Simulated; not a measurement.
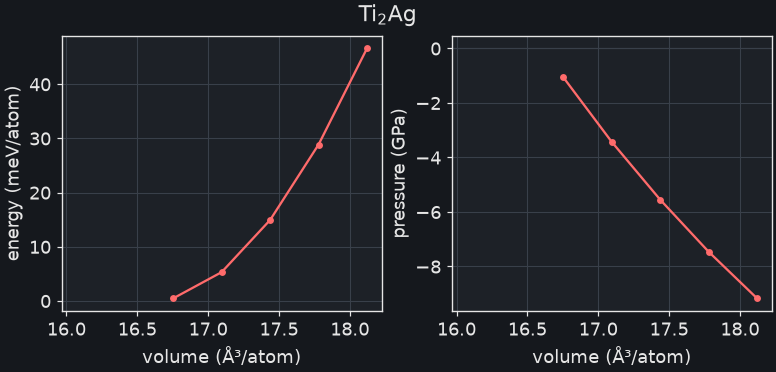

The figure shows the energy and pressure against volume for Ti₂Ag, space group I4/mmm (No. 139).

Cell as given: a = 6.268 Å, b = 6.268 Å, c = 6.268 Å, α = 152.82°, β = 152.82°, γ = 38.81°; 3 atoms.

How it was computed, with an electronic-structure code: all-electron LAPW DFT, no spin polarisation; energies at scaled volumes of the given cell, shape and fractions fixed, counted from the fit's minimum, third-order Birch-Murnaghan fit. Level: PBEsol.

- k mesh: 13×13×13
- occupations: Fermi–Dirac
- smearing width: 0.05 eV
- potentials: all electron LAPW, scalar relativistic
- program settings: basis error eV/atom 0.001

The points at volume 16.07 Å³/atom and 16.41 Å³/atom are left out of the plot. What values does the calculation give there?

| volume (Å³/atom) | energy (meV/atom) | pressure (GPa) |
| --- | --- | --- |
| 16.07 | 7.44 | 4.53 |
| 16.41 | 0.98 | 1.58 |

Keep in mind: the atomic fractions, and in a volume scan the shape, are frozen while scaling, which makes layered, chain and framework solids too stiff.

Time and hardware: the PBEsol equation of state behind this (3 atoms in its input) took 4.4 min of wall time on 2 threads of Arm Neoverse V1. The host was shared, so the time is rough. The program was a development build.
